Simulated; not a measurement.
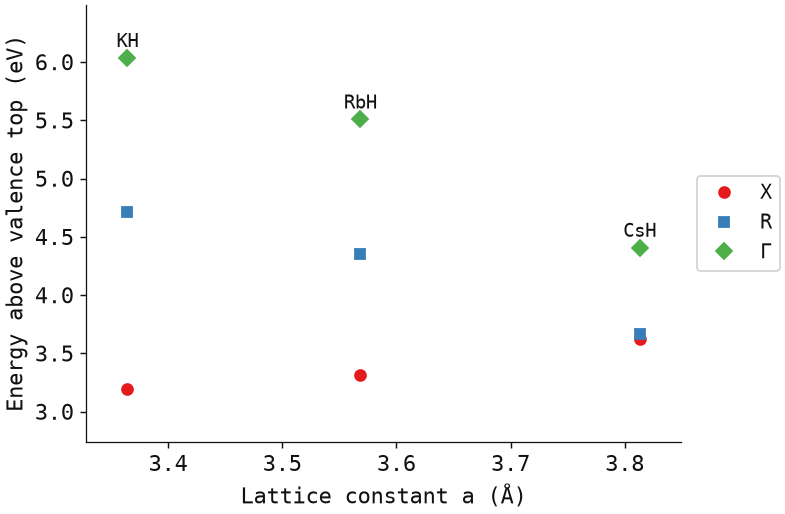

Lowest conduction level at each named k point, counted from the valence-band top at R, for three CsCl-type crystals against the lattice constant, each in a cell relaxed with r2SCAN. All by the program with HSE06, without spin-orbit coupling, no moments; potentials: built-in PAW set.

**How does the value at Γ change from K to Cs?**

KH 6.04, RbH 5.51 and CsH 4.41 eV: it falls at each step to the heavier element.

| compound | a (Å) | k mesh | X (eV) | R (eV) | Γ (eV) |
| --- | --- | --- | --- | --- | --- |
| KH | 3.364 | 6×6×6 | 3.19 | 4.71 | 6.04 |
| RbH | 3.568 | 6×6×6 | 3.32 | 4.35 | 5.51 |
| CsH | 3.813 | 4×4×4 | 3.62 | 3.66 | 4.41 |

The PAW data sets were made with another functional. KH and CsH: the k mesh is thin for exact exchange. The usual form of KH is rocksalt. The usual form of RbH is rocksalt. CsH: spin-orbit coupling is left out, which matters for Cs. The usual form of CsH is rocksalt.

Timing: 3 timed runs behind this (HSE06 single point; inputs of 2 atoms) needed 19 to 50 s of wall time each, on 2 threads of Arm Neoverse V1 or Intel Xeon at 2.5 GHz (Skylake/Cascade Lake), where recorded. Some hosts were shared, so the times are rough. The program was a development build.
